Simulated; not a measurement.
System: CrAgO₂.

```
Cr Ag O
1.0
     2.98500    0.00000    0.00000
    -1.49250    2.58509    0.00000
     0.00000    0.00000   18.51000
Cr Ag O
3 3 6
Direct
  0.33333 0.66667 0.16667
  0.00000 0.00000 0.50000
  0.66667 0.33333 0.83333
  0.00000 0.00000 0.00000
  0.66667 0.33333 0.33333
  0.33333 0.66667 0.66667
  0.00000 0.00000 0.11360
  0.66667 0.33333 0.44693
  0.33333 0.66667 0.78027
  0.66667 0.33333 0.21973
  0.33333 0.66667 0.55307
  0.00000 0.00000 0.88640
```

Space group R-3m; computed pressure about −2 GPa in this cell; spin-polarised.

Level of theory: DFT PBEsol, scalar-relativistic, plane waves, PAW.

Question: What will maps of the valence pseudo-density, electron localisation function and spin density show?

Answer: Ag–O (2.10 Å): the density is about 0.62 e/Å³ at the midpoint; the ELF peaks at about 0.85 in the valence shell of O, 0.6 Å from its nucleus, and drops to about 0.15 between the two atoms; no shared electron pair shows on this line.
The spin density sits on Cr: +2.4 μB (×3) in one cell of 12 atoms: parallel moments, as they must be, since the calculation's own cell holds one magnetic site. The cell of the calculation (4 atoms) carries 3.0 μB of net spin moment.

Question: Does the calculation make it a metal, or give it a gap?

Answer: It is gapped, with a Kohn–Sham gap of 0.31 eV on the k-point mesh, an upper bound to the gap of this method.

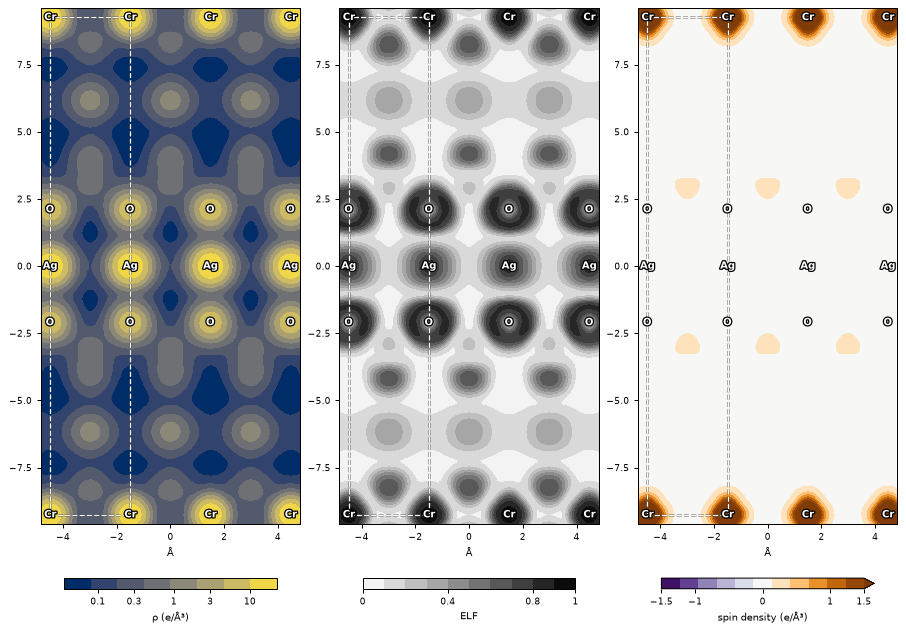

Computed valence pseudo-density, electron localisation function and spin density on the (100) plane of the conventional cell, in this order. Atoms just off the plane (Cr, 0.9 Å away, Ag, 0.9 Å away and O, 0.9 Å away) can leave unmarked features too.

In a PAW calculation such maps are meaningful between the atoms, not at the nuclei.

Cost: the PBEsol relaxation behind this (4 atoms in its input) needed 4.6 min on one thread of Intel Xeon at 2.5 GHz (Skylake/Cascade Lake), with a peak memory of 0.68 GiB. The command was `dft run input.yaml --threads 1 --pin off --max-ram 2560MiB --backend cpu --events-out ev --progress --plain --runs-dir out`. The host was shared, so the time is rough. The program was a development build.
